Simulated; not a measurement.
A series of calculations on TiO2

Part 1: Relaxation

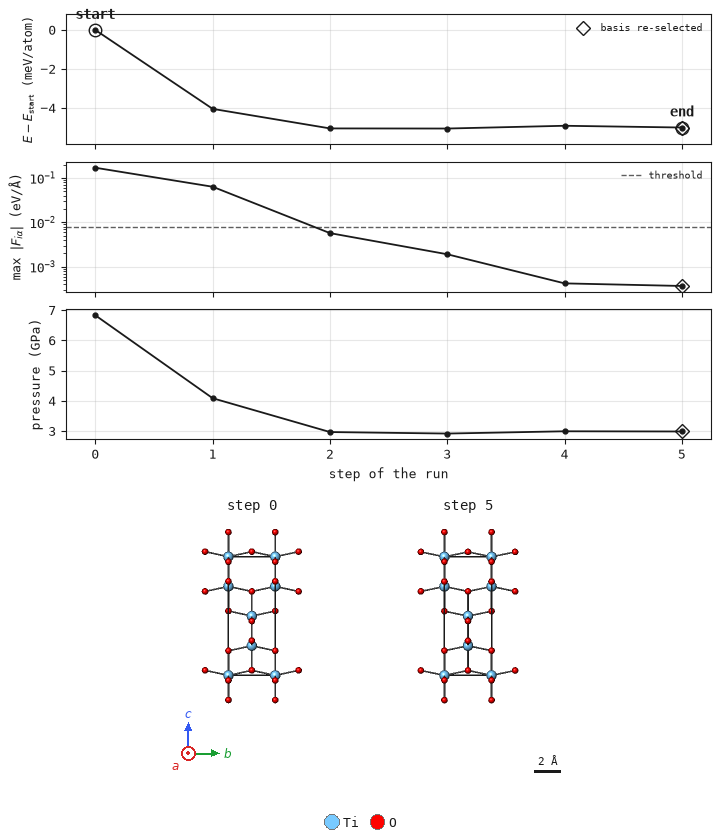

First and last geometry of a relaxation of solid TiO₂ (set up in I4_1/amd), with the history of the run. Style: ball-and-stick. Shown: the conventional cell (2 times the calculation's cell), along the a axis. Lengths and directions refer to the drawn axes.

Case: relaxed at 3 GPa.

Level of theory: DFT r2SCAN, scalar-relativistic, plane waves, PAW. Settings: plane-wave cutoff 500 eV; k-point mesh 8 × 8 × 8; occupations gaussian; smearing width 0.02 eV; target pressure 3 GPa; no spin polarisation; cell and atoms relaxed; force threshold 0.008 eV/Å; at most 50 steps.

Q: Read the history and describe the run.

A: It converged. The largest moves relative to the cell, 0.012 Å, are those of O atoms. Ti stays in place. Cell: a = b 3.742 → 3.768 Å (+0.7 %), c 9.493 → 9.484 Å (−0.1 %). Volume +1.3 %. Some distances before and after: O–Ti 1.915 → 1.925 Å, O–Ti 1.968 → 1.978 Å, Ti–Ti 3.022 → 3.029 Å. The space group stays I4_1/amd (No. 141). Over 4 accepted moves (5 points after the start) the energy falls by 5.0 meV per atom. With the target pressure of 3 GPa, the enthalpy E + pV changes by −2.3 meV per atom. Largest force component: 0.17 eV/Å at the start, 0.00037 eV/Å at the end. The pressure goes from 6.83 to 2.99 GPa. At 1 point the geometry stayed and the basis and grid were re-selected for the new cell (energy shift of 0.1 meV per atom at most each time). The run took 110 s on 1 thread of Oxide Virtual Turin-like Processor (Zen 5) (shared host), peak memory 0.77 GiB.

Part 2: Relaxation

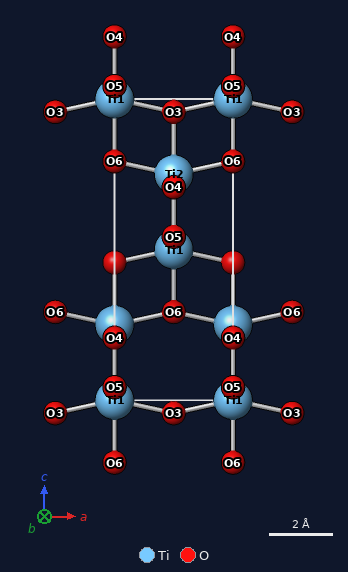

A crystal of TiO2 (set up in I4_1/amd), before the relaxation. Style: ball-and-stick. Shown: the conventional cell (2 times the calculation's cell), along the b axis. Lengths and directions refer to the drawn axes.

The calculation used DFT r2SCAN+U, scalar-relativistic, plane waves, PAW.

Input file:
```yaml
crystal:
  lattice:
    - [-1.89126984, 1.89126984, 4.8075107874]
    - [1.89126984, -1.89126984, 4.8075107874]
    - [1.89126984, 1.89126984, -4.8075107874]
  atoms:
    - { symbol: Ti, position: [0.0, 0.0, 0.0] }
    - { symbol: Ti, position: [0.75, 0.25, 0.5] }
    - { symbol: O, position: [0.95715212, 0.45715212, 0.5] }
    - { symbol: O, position: [0.20715212, 0.20715212, 0.0] }
    - { symbol: O, position: [0.54284788, 0.04284788, 0.5] }
    - { symbol: O, position: [0.79284788, 0.79284788, 0.0] }
basis:
  ecutwfc: 500
kpoints:
  mp_grid: { grid: [8, 8, 8] }
hamiltonian:
  xc: r2scan
  hubbard: { sites: [{ species: Ti, l: d, u_eff: 4.0 }] }
scf:
  occupations: { method: gaussian, width: 0.02 }
output:
  forces: true
  stress: true
  eigenvalues: true
  write_density: true
  write_potential: true
  elf: true
  volumetric_format: npy
relax:
  adjacent_minimum: "off"
  f_tol: 0.005
  max_steps: 80
  cell: { stress_tol: 0.05 }
```

Launched with:
```bash
dft run input.yaml --threads 2 --pin off --max-ram 5120MiB --backend cpu --events-out ev --progress --plain --runs-dir out
```

> Predict the outcome.

The energy falls by 1.2 meV per atom in 3 accepted moves (4 points after the start). The largest force component goes from 0.074 to 0.00017 eV/Å. The pressure goes from 2.25 to 0.00 GPa. The SCF was repeated once at an unchanged geometry on a basis and grid sized afresh for the cell, which shifted the energy by 0.1 meV per atom at most. The largest moves relative to the cell, 0.010 Å, are those of O3, O4, O5 and O6. O6 goes along +c. Ti stays in place. The drawn cell changes as follows: a = b 3.783 → 3.797 Å (+0.4 %), c 9.615 → 9.662 Å (+0.5 %); the volume changes by +1.2 %. Among the contacts that change: Ti1–Ti2 3.059 → 3.072 Å, Ti1–O3 1.936 → 1.945 Å. The space group stays I4_1/amd (No. 141). Cost: 44 s on 2 threads of Oxide Virtual Turin-like Processor (Zen 5), with other jobs on the host, peak memory 1 GiB.

History of the run:

```tsv
step	E − E(0), meV/atom	largest force component, eV/Å	pressure, GPa	volume, Å³/atom	note
0	0.00	0.0736	2.25	11.464	
1	-0.96	0.0495	0.64	11.561	
2	-1.10	0.0100	-0.02	11.606	
3	-1.10	0.0002	0.00	11.606	
4	-1.19	0.0002	0.00	11.606	same geometry, new basis
```

Part 3: Series

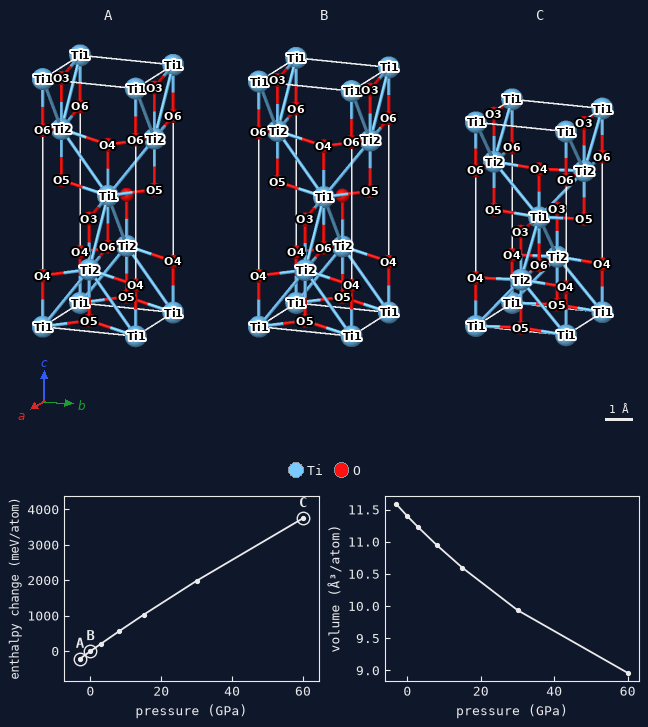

Members of a series of calculations on a crystal of TiO2 (set up in I4_1/amd), marked on the first curve. Style: ball-and-stick. Shown: the conventional cell (2 times the calculation's cell), slightly off an axis. Lengths and directions refer to the drawn axes.

Computed with an electronic-structure code, DFT r2SCAN, scalar-relativistic, plane waves, PAW. Settings: plane-wave cutoff 500 eV; occupations gaussian; smearing width 0.02 eV; no spin polarisation. The k-mesh is chosen for each cell (8×8×8, 10×10×10).

Question: Describe the series.

Answer: The structure is relaxed at several pressures. A (pressure −3.0 GPa): enthalpy change −215 meV/atom, volume 11.58 Å³ per atom. B (pressure 0.0 GPa): enthalpy change 0.0 meV/atom, volume 11.40 Å³ per atom. C (pressure 60.0 GPa): enthalpy change 3752 meV/atom, volume 8.96 Å³ per atom. The rest compares A with C. The drawn cell changes as follows: a = b 3.789 → 3.675 Å (−3.0 %), c 9.684 → 7.964 Å (−17.8 %); the volume changes by −22.6 %. Near-neighbour distances before and after: Ti–Ti 3.074 → 2.709 Å, O–Ti 1.995 → 1.878 Å, O–Ti 1.942 → 1.841 Å.
